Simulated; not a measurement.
# Geometry relaxation of YB₆

- system: YB₆ (7 atoms in the cell)
- method: DFT PBE, scalar-relativistic, plane waves, PAW, no spin polarisation

The structure derives from an entry of the Crystallography Open Database.

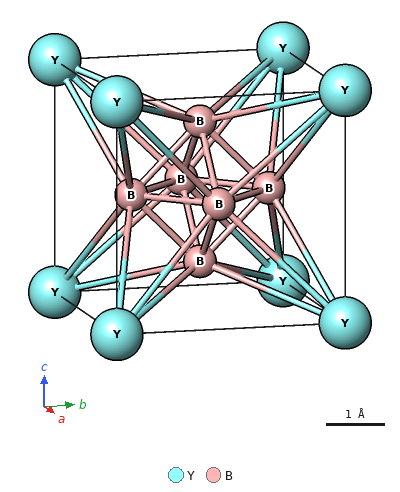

Fig. 1: The structure as given in the input (ball-and-stick view of the cell of the calculation, seen slightly off an axis).

### Input file
```yaml
crystal:
  lattice:
    - [4.0989714843, 0.0, 0.0]
    - [0.0, 4.0989714843, 0.0]
    - [0.0, 0.0, 4.0989714843]
  atoms:
    - { symbol: "Y", position: [0.0, 0.0, 0.0] }
    - { symbol: B, position: [0.1990163999, 0.5, 0.5] }
    - { symbol: B, position: [0.5, 0.1990163999, 0.5] }
    - { symbol: B, position: [0.8009836001, 0.5, 0.5] }
    - { symbol: B, position: [0.5, 0.8009836001, 0.5] }
    - { symbol: B, position: [0.5, 0.5, 0.1990163999] }
    - { symbol: B, position: [0.5, 0.5, 0.8009836001] }
basis:
  ecutwfc: 420
kpoints:
  mp_grid: { grid: [10, 10, 10] }
hamiltonian:
  xc: pbe
scf:
  occupations: { method: gaussian, width: 0.1 }
output:
  forces: true
  stress: true
  eigenvalues: true
  write_density: true
  write_potential: true
  elf: true
  volumetric_format: npy
relax:
  adjacent_minimum: "off"
  f_tol: 0.005
  max_steps: 80
  cell: { stress_tol: 0.05 }
```

Machine: 8 threads of Arm Neoverse V2, 24 GiB of memory available, shared host.

Command:
```bash
dft run input.yaml --threads 8 --pin off --max-ram 22528MiB --backend cpu --events-out ev --progress --plain --runs-dir out
```

### Log
```
Engine: dft, aarch64-unknown-linux-gnu
Pseudopotentials: kind: paw
Pseudopotential: Y, paw, valence charge 11, recommended cutoff 420 eV (normal), Y.paw
Pseudopotential: B, paw, valence charge 3, recommended cutoff 420 eV (normal), B.paw
Functional definition: PBE
  parameter kappa = 0.804
  parameter beta = 0.06672455060314922
  exchange = pbe_x(kappa = kappa, mu = beta*pi^2/3)
  correlation = pbe_c(beta = beta)
Crystal: 7 atoms, lattice volume = 68.869 Å³
Basis set: ecut = 420 eV, 1357 PW (Γ), exchange–correlation on 60×60×60 points (8 copies of the dense FFT grid, shifted against one another)
Bands: 22, of which v1, the nominal top of the filled ones, is band 15 counted from 1 (14 counted from 0)
Symmetry: 48 space group operations
Space group: Pm-3m (ITA 221), of the structure as read, at distance tolerance 4.1e-5 Å
k-points: 56 of 1000
Non-local potential: Y, projectors of the file, l = 0: 3, l = 1: 2, l = 2: 2, l = 3: 1
Non-local potential: B, projectors of the file, l = 0: 2, l = 1: 2, l = 2: 1
PAW form: soft (Blöchl's): semilocal exchange-correlation on the pseudo side does not see the compensation charge
PAW one-centre angular grid: Y, 590 points (default); XC on 64 Gauss nodes
PAW one-centre angular grid: B, 110 points (default); XC on 64 Gauss nodes
Initial density: superposition of atomic densities (neutral atoms: chi_scale 0, normalization atom), corrected by the library's trained network
Initial wavefunctions: pseudopotential atomic-orbital guess
Functional: x = pbe(κ = 0.804, μ = 0.2195149727645171), c = pbe(β = 0.06672455060314922)
SCF iter   1: F=—  HF=-4786.988138 eV  |F-HF|=—  |Δ(HF+E_count)|=         —  Δρ=2.88e-3  dr2=6.50e-3  ethr=1.77e-3  ⟨swp⟩=6.1  Hψ=6153  notcnv=0
preconditioner: auto → Kerker (q_TF=auto, 2.362 Å⁻¹)  [metal: Δε(μ)=0.041 eV  Ē_g=9.708 eV  σ=0.100 eV  W_gap=0.22  n_scr=18 (ndim 8)  ℏωp=20.5 eV  f_vac=0.000  D(μ)=1.06/eV (n_scr^D=6)]
SCF iter   2: F=—  HF=-4786.987601 eV  |F-HF|=—  |Δ(HF+E_count)|=   5.37e-4  Δρ=1.71e-3  dr2=2.42e-3  ethr=2.24e-5  ⟨swp⟩=1.0  Hψ=1684  notcnv=0
SCF iter   3: F=—  HF=-4786.987495 eV  |F-HF|=—  |Δ(HF+E_count)|=   1.06e-4  Δρ=2.71e-4  dr2=3.79e-5  ethr=8.35e-6  ⟨swp⟩=2.2  Hψ=1427  notcnv=0
SCF iter   4: F=—  HF=-4786.987527 eV  |F-HF|=—  |Δ(HF+E_count)|=   3.20e-5  Δρ=6.45e-5  dr2=2.31e-6  ethr=1.31e-7  ⟨swp⟩=2.3  Hψ=1783  notcnv=0
SCF iter   5: F=—  HF=-4786.987528 eV  |F-HF|=—  |Δ(HF+E_count)|=   1.63e-6  Δρ=2.19e-5  dr2=1.99e-7  ethr=7.96e-9  ⟨swp⟩=2.7  Hψ=1829  notcnv=0
SCF iter   6: F=-4786.987528 eV  HF=-4786.987528 eV  |F-HF|=4.09e-9  |Δ(HF+E_count)|=   1.48e-7  Δρ=3.93e-6  dr2=6.11e-9  ethr=3.45e-10  ⟨swp⟩=11.9  Hψ=7999  notcnv=0
SCF 1 converged in 6 iterations: F = -4786.987528 eV  dr2 = 6.11e-9
  greatest PAW one-centre occupation: 0.992 electrons in one spin orbital (limit 2), on the Y atom at site 0 (counted from 0), in its partial waves of l = 0
relax step   1: F+E_penalty+E_count = -4786.98752842 eV  Δ(F+E_penalty+E_count) = +0.000e0 eV  max|allowed force component| = 2.913e-2 eV/Å  Δτ_max = 0.0000 Å  P = -0.124 GPa  Ω = 68.869 Å³  (6 SCF iters, dr2 threshold 1.00e-7 eV, accepted)
Crystal: 7 atoms, lattice volume = 68.822 Å³
Initial density: handed on by an earlier stage of this run
Initial wavefunctions: those handed on with the density
iter 1 solved again at ethr=5.88e-8 eV; its pass at ethr=3.10e-3 eV (dr2=1.70e-5 eV) is discarded
SCF iter   1: F=—  HF=-4786.987652 eV  |F-HF|=—  |Δ(HF+E_count)|=         —  Δρ=1.40e-4  dr2=1.70e-5  ethr=5.88e-8  ⟨swp⟩=1.5  Hψ=5629  notcnv=0
preconditioner: auto → Kerker (q_TF=auto, 2.362 Å⁻¹)  [metal: Δε(μ)=0.043 eV  Ē_g=9.748 eV  σ=0.100 eV  W_gap=0.24  n_scr=18 (ndim 8)  ℏωp=20.5 eV  f_vac=0.000  D(μ)=1.06/eV (n_scr^D=6)]
SCF iter   2: F=—  HF=-4786.987664 eV  |F-HF|=—  |Δ(HF+E_count)|=   1.21e-5  Δρ=7.66e-5  dr2=5.39e-6  ethr=5.86e-8  ⟨swp⟩=1.0  Hψ=1232  notcnv=0
SCF iter   3: F=-4786.987662 eV  HF=-4786.987662 eV  |F-HF|=7.54e-9  |Δ(HF+E_count)|=   1.94e-6  Δρ=7.47e-6  dr2=4.60e-8  ethr=1.83e-10  ⟨swp⟩=7.0  Hψ=7303  notcnv=0
SCF 2 converged in 3 iterations: F = -4786.987662 eV  dr2 = 4.60e-8
relax step   2: F+E_penalty+E_count = -4786.98766195 eV  Δ(F+E_penalty+E_count) = -1.335e-4 eV  max|allowed force component| = 1.159e-2 eV/Å  Δτ_max = 0.0003 Å  P = -0.018 GPa  Ω = 68.822 Å³  energy of the carried Pulay correction = +7.791e-5 eV  (3 SCF iters, dr2 threshold 5.30e-8 eV, accepted)
Crystal: 7 atoms, lattice volume = 68.808 Å³
iter 1 solved again at ethr=1.05e-8 eV; its pass at ethr=3.10e-3 eV (dr2=3.04e-6 eV) is discarded
SCF iter   1: F=—  HF=-4786.987676 eV  |F-HF|=—  |Δ(HF+E_count)|=         —  Δρ=6.30e-5  dr2=3.17e-6  ethr=1.05e-8  ⟨swp⟩=1.6  Hψ=5642  notcnv=0
SCF iter   2: F=—  HF=-4786.987691 eV  |F-HF|=—  |Δ(HF+E_count)|=   1.55e-5  Δρ=3.48e-5  dr2=1.01e-6  ethr=1.05e-8  ⟨swp⟩=1.0  Hψ=1232  notcnv=0
SCF iter   3: F=—  HF=-4786.987691 eV  |F-HF|=—  |Δ(HF+E_count)|=   3.70e-7  Δρ=3.59e-6  dr2=1.10e-8  ethr=3.47e-9  ⟨swp⟩=2.1  Hψ=1689  notcnv=0
SCF iter   4: F=-4786.987691 eV  HF=-4786.987691 eV  |F-HF|=2.08e-10  |Δ(HF+E_count)|=   1.25e-9  Δρ=1.01e-6  dr2=7.95e-10  ethr=2.89e-11  ⟨swp⟩=7.0  Hψ=5539  notcnv=0
SCF 3 converged in 4 iterations: F = -4786.987691 eV  dr2 = 7.95e-10
relax step   3: F+E_penalty+E_count = -4786.98769064 eV  Δ(F+E_penalty+E_count) = -2.869e-5 eV  max|allowed force component| = 1.743e-3 eV/Å  Δτ_max = 0.0002 Å  P = +0.010 GPa  Ω = 68.808 Å³  energy of the carried Pulay correction = +1.002e-4 eV  (4 SCF iters, dr2 threshold 8.39e-9 eV, accepted)
Initial wavefunctions: pseudopotential atomic-orbital guess (no wavefunctions were taken with the density)
iter 1 solved again at ethr=2.11e-8 eV; its pass at ethr=3.10e-3 eV (dr2=6.13e-6 eV) is discarded
SCF iter   1: F=—  HF=-4786.987504 eV  |F-HF|=—  |Δ(HF+E_count)|=         —  Δρ=4.59e-6  dr2=2.29e-9  ethr=2.11e-8  ⟨swp⟩=3.8  Hψ=9928  notcnv=0
SCF iter   2: F=—  HF=-4786.987521 eV  |F-HF|=—  |Δ(HF+E_count)|=   1.63e-5  Δρ=2.46e-6  dr2=7.38e-10  ethr=7.91e-12  ⟨swp⟩=2.6  Hψ=2081  notcnv=0
SCF iter   3: F=-4786.987521 eV  HF=-4786.987521 eV  |F-HF|=5.46e-12  |Δ(HF+E_count)|=   2.37e-9  Δρ=2.02e-7  dr2=3.58e-11  ethr=1.00e-12  ⟨swp⟩=5.6  Hψ=6711  notcnv=0
SCF 4 converged in 3 iterations: F = -4786.987521 eV  dr2 = 3.58e-11
relax step   4: F+E_penalty+E_count = -4786.98752055 eV  Δ(F+E_penalty+E_count) = +1.701e-4 eV  max|allowed force component| = 1.773e-3 eV/Å  Δτ_max = 0.0000 Å  P = +0.008 GPa  Ω = 68.808 Å³  stress off target by 7.70e-3 GPa  SCF on the basis re-selected at this cell (its energy is not comparable with the rows above)  (3 SCF iters)
```

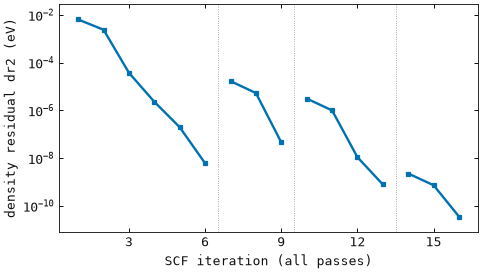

Fig. 2: Convergence of the self-consistent field: density residual dr2 against the SCF iteration. The dotted lines part the SCF passes of the relaxation: geometry steps, rejected trials and re-solves on a re-selected basis. The passes take 6, 3, 4 and 3 iterations.

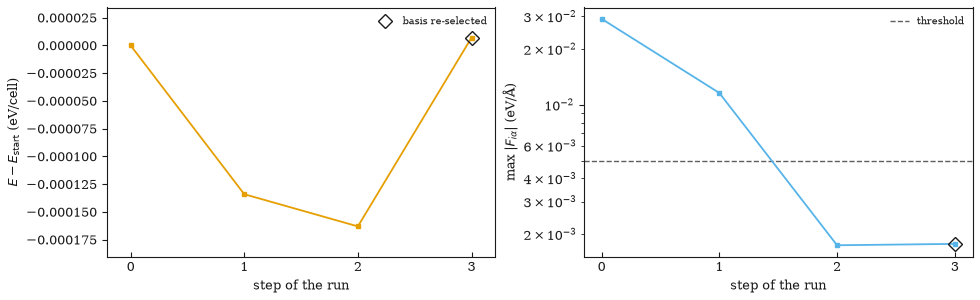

Fig. 3: Progress of the relaxation, step by step (the first geometry is step 0 here and step 1 in the log). After 2 geometry steps the energy has fallen by 0.2 meV per cell of the calculation. Largest force component: 0.029 eV/Å at the start, 0.0018 eV/Å at the end. Pressure: −0.12 GPa at the start and 0.01 GPa at the end. No atom moves by more than 0.005 Å relative to the cell. A last SCF at the same geometry on a re-selected plane-wave basis shifts the energy by +0.2 meV per cell of the calculation.

```
basis re-selected at this cell: Δ(F+E_penalty+E_count) = +1.701e-4 eV, ΔP = -0.002 GPa vs the last step (what re-selecting the basis moved, of the pressure what is left beyond the Pulay correction that the steps carried, after the strain that the cell walked since its last selection, with what the two solves' SCF thresholds leave and, on support functions, any second-order correction that the steps lacked; it is no measure of the basis error at this ecutwfc). This SCF's stress stands 7.70e-3 GPa from its target on what of the cell is left free (relax.cell.stress_tol is 5.00e-2 GPa) and its largest allowed force component is 1.77e-3 eV/Å (relax.f_tol is 5.00e-3 eV/Å): within both
SCF converged after 3 iterations
Free energy (F): -4786.987521 eV
Harris-Foulkes:  -4786.987521 eV  (|F-HF|=5.46e-12)
Internal energy: -4786.982226 eV  (E = F + TS)
E sigma→0 (E₀):  -4786.984873 eV
Entropy (-TS):   -0.005294 eV (-0.756 meV/atom)
Fermi energy:    11.525813 eV
--- Per-component energies (eV) ---
  E_band       = -42.936319
  E_kinetic    = 607.609134
  E_local      = -674.755561  (includes V_loc(G=0)·N_el)
  E_nonlocal   = 118.255360
  E_hartree    = 204.013768
  E_xc         = -370.004191
  E_vxc        = -432.908318  (∫ρ·V_xc dr)
  E_paw        = -3297.087781  (= ΣΔE_a)
  E_vpaw       = -69.164447  (= ΣTr[D̂ρ^β])
  E_aug_tail   = -0.000011  (compensation charges beyond the density's cutoff)
  E_ewald      = -1375.012945
  E_smearing   = -0.005294  (= −TS)
  E_closure    = 0.000000  (closes the sum)
  Σ components = -4786.987521   (vs F -4786.987521, Δ=0.00e0)
--- Forces (eV/Å), atoms counted from 1 ---
  atom   1  Y     -0.00000000    -0.00000000     0.00000000
  atom   2  B     -0.00177308     0.00000000     0.00000000
  atom   3  B     -0.00000000    -0.00177308     0.00000000
  atom   4  B      0.00177308    -0.00000000     0.00000000
  atom   5  B      0.00000000     0.00177308     0.00000000
  atom   6  B      0.00000000     0.00000000    -0.00177308
  atom   7  B     -0.00000000     0.00000000     0.00177308
  max |Σ_I F_I| component: 1.34e-17 eV/Å
--- Stress (GPa, compression-positive) ---
        0.007703       0.000000       0.000000
        0.000000       0.007703       0.000000
        0.000000       0.000000       0.007703
  P = ⅓ Tr σ = 0.0077 GPa (0.077 kbar)
--- Band table (eV; the first three rows and the last of 56) ---
  k-point 0: bands = ["-32.6908", "-12.6165", "-12.6165", "-12.6165", "-4.5220", "2.9649", "3.4384", "3.4384", "3.4384", "4.4168", "4.4168", "9.5386", "9.5386", "9.5386", "12.5070", "12.5070", "12.6174", "12.6174", "12.6174", "14.5179", "14.5179", "14.5179"]
  k-point 1: bands = ["-32.6904", "-12.6270", "-12.6153", "-12.6153", "-4.4819", "2.4265", "3.4622", "3.4622", "3.5013", "4.4596", "5.0131", "9.2459", "9.2459", "9.5863", "11.4584", "12.5989", "12.9894", "12.9894", "13.7264", "14.3293", "14.3293", "14.3766"]
  k-point 2: bands = ["-32.6895", "-12.6542", "-12.6123", "-12.6123", "-4.3718", "1.6304", "3.5274", "3.5274", "3.6033", "4.5791", "6.0408", "8.6669", "8.6669", "9.7210", "10.4781", "12.8572", "13.3657", "13.3657", "14.0118", "14.4478", "14.4478", "14.8687"]
  k-point 55: bands = ["-32.6791", "-12.6850", "-12.6850", "-12.6850", "-3.5361", "1.3025", "1.3025", "1.3025", "5.6260", "5.6260", "5.6260", "8.9548", "8.9548", "8.9548", "14.1990", "14.3050", "14.3050", "14.6090", "14.6090", "14.6090", "15.9332", "17.7720"]
--- Relaxed structure (3 steps of the walk, 3 accepted, 1 SCFs on fresh bases) ---
  F+E_penalty+E_count = -4786.98752055 eV   max|allowed force component| = 1.773e-3 eV/Å   (the final SCF, on the basis selected at the relaxed cell)
  cell:  # Å, volume = 68.8083 Å³
    - [4.0977642756163775, 1.504632769052528e-36, 0.0]
    - [1.504632769052528e-36, 4.0977642756163775, 0.0]
    - [0.0, 0.0, 4.0977642756163775]
  atoms:
    - { symbol: Y, position: [-5.667983733262122e-21, -5.667983733262207e-21, -3.778655822174793e-21] }
    - { symbol: B, position: [0.19891008500818239, 0.5, 0.5] }
    - { symbol: B, position: [0.5, 0.19891008500818239, 0.5] }
    - { symbol: B, position: [0.8010899149918174, 0.5, 0.5] }
    - { symbol: B, position: [0.5, 0.8010899149918174, 0.5] }
    - { symbol: B, position: [0.5, 0.5, 0.19891008500818239] }
    - { symbol: B, position: [0.5, 0.5, 0.8010899149918174] }
```

### Trajectory as extended XYZ (Å, eV, eV/Å), 4 frames, from step=1 to step=4
```
7
Lattice="4.0990 0.0000 0.0000 0.0000 4.0990 0.0000 0.0000 0.0000 4.0990" Properties=species:S:1:pos:R:3:forces:R:3 step=1 energy=-4786.98753 pressure_GPa=-0.12
Y     0.0000    0.0000    0.0000    0.0000   0.0000   0.0000
B     0.8158    2.0495    2.0495   -0.0291   0.0000   0.0000
B     2.0495    0.8158    2.0495    0.0000  -0.0291   0.0000
B     3.2832    2.0495    2.0495    0.0291   0.0000   0.0000
B     2.0495    3.2832    2.0495    0.0000   0.0291   0.0000
B     2.0495    2.0495    0.8158    0.0000   0.0000  -0.0291
B     2.0495    2.0495    3.2832    0.0000   0.0000   0.0291
7
Lattice="4.0980 0.0000 0.0000 0.0000 4.0980 0.0000 0.0000 0.0000 4.0980" Properties=species:S:1:pos:R:3:forces:R:3 step=2 energy=-4786.98766 pressure_GPa=-0.02
Y     0.0000    0.0000    0.0000    0.0000   0.0000   0.0000
B     0.8153    2.0490    2.0490   -0.0116   0.0000   0.0000
B     2.0490    0.8153    2.0490    0.0000  -0.0116   0.0000
B     3.2827    2.0490    2.0490    0.0116   0.0000   0.0000
B     2.0490    3.2827    2.0490    0.0000   0.0116   0.0000
B     2.0490    2.0490    0.8153    0.0000   0.0000  -0.0116
B     2.0490    2.0490    3.2827    0.0000   0.0000   0.0116
7
Lattice="4.0978 0.0000 0.0000 0.0000 4.0978 0.0000 0.0000 0.0000 4.0978" Properties=species:S:1:pos:R:3:forces:R:3 step=3 energy=-4786.98769 pressure_GPa=0.01
Y     0.0000    0.0000    0.0000    0.0000   0.0000   0.0000
B     0.8151    2.0489    2.0489   -0.0017   0.0000   0.0000
B     2.0489    0.8151    2.0489    0.0000  -0.0017   0.0000
B     3.2827    2.0489    2.0489    0.0017   0.0000   0.0000
B     2.0489    3.2827    2.0489    0.0000   0.0017   0.0000
B     2.0489    2.0489    0.8151    0.0000   0.0000  -0.0017
B     2.0489    2.0489    3.2827    0.0000   0.0000   0.0017
7
Lattice="4.0978 0.0000 0.0000 0.0000 4.0978 0.0000 0.0000 0.0000 4.0978" Properties=species:S:1:pos:R:3:forces:R:3 step=4 energy=-4786.98752 pressure_GPa=0.01
Y     0.0000    0.0000    0.0000    0.0000   0.0000   0.0000
B     0.8151    2.0489    2.0489   -0.0018   0.0000   0.0000
B     2.0489    0.8151    2.0489    0.0000  -0.0018   0.0000
B     3.2827    2.0489    2.0489    0.0018   0.0000   0.0000
B     2.0489    3.2827    2.0489    0.0000   0.0018   0.0000
B     2.0489    2.0489    0.8151    0.0000   0.0000  -0.0018
B     2.0489    2.0489    3.2827    0.0000   0.0000   0.0018
```

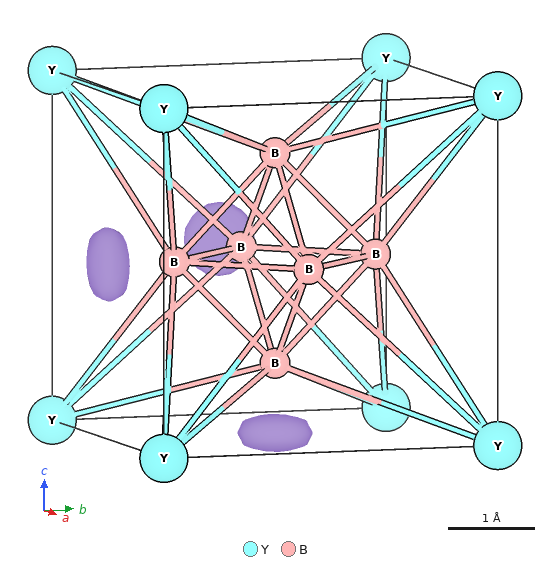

Fig. 4: Isosurface of the electron localisation function at 0.9 (purple), seen slightly off an axis. Core shells and regions of very low density are left out. Sticks mark near contacts. The outline is the cell set on symmetry axes. Along the contacts the grid gives the following. B–B (1.63 Å): the ELF peaks at about 0.95 between the atoms, which marks localised, shared-pair bonding. Y–B (3.01 Å): the ELF peaks at about 0.55 in the valence shell of B, 0.8 Å from its nucleus, and drops to about 0.05 between the two atoms (no shared pair; the contact is polar). The fields are those of the smooth PAW valence density.

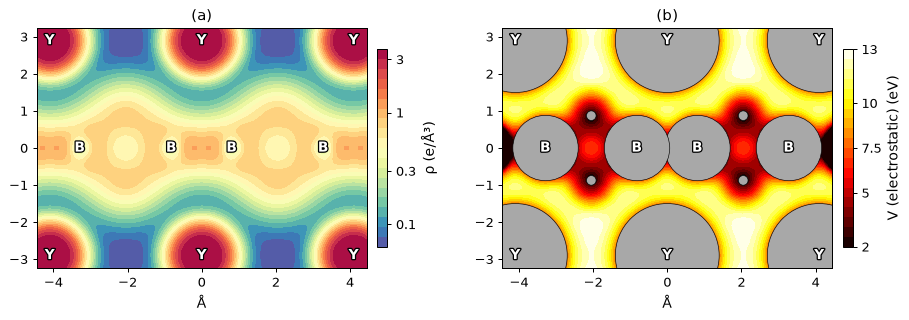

Fig. 5: (a) valence pseudo-density; (b) electrostatic potential energy of an electron on the (101̄) plane of the conventional cell. Grey discs, where drawn, cover atomic cores. The section cuts through Y and B sites. B–B (1.63 Å): ρ at the midpoint is about 1.1 e/Å³, a local maximum along the line. Y–B (3.01 Å): the density is about 0.13 e/Å³ at the midpoint. Away from the nuclei the density in this plane falls to 0.06 e/Å³ at its lowest. Outside the cores the potential energy rises away from the atoms and is highest about 1.6 Å from the nearest atoms; outside the discs it spans about 11 eV, and its zero is arbitrary.

### Results in brief

| quantity | value |
| --- | --- |
| outcome | converged |
| space group (tolerance 0.01 Å) | Pm-3m (221) |
| electrons treated | 29 |
| free energy | −4786.9875 eV |
| Fermi energy | 11.526 eV |
| gap on the k-point mesh | none (metallic) |
| pressure | 0.01 GPa |
| final volume | 68.81 Å³ |
| largest force (length of the vector) at the end | 0.002 eV/Å |
| final cell | a = 4.098 Å, b = 4.098 Å, c = 4.098 Å, α = 90.00°, β = 90.00°, γ = 90.00° |
| wall time | 3 s (CPU time 20 s) |
| peak memory | 0.46 GiB |
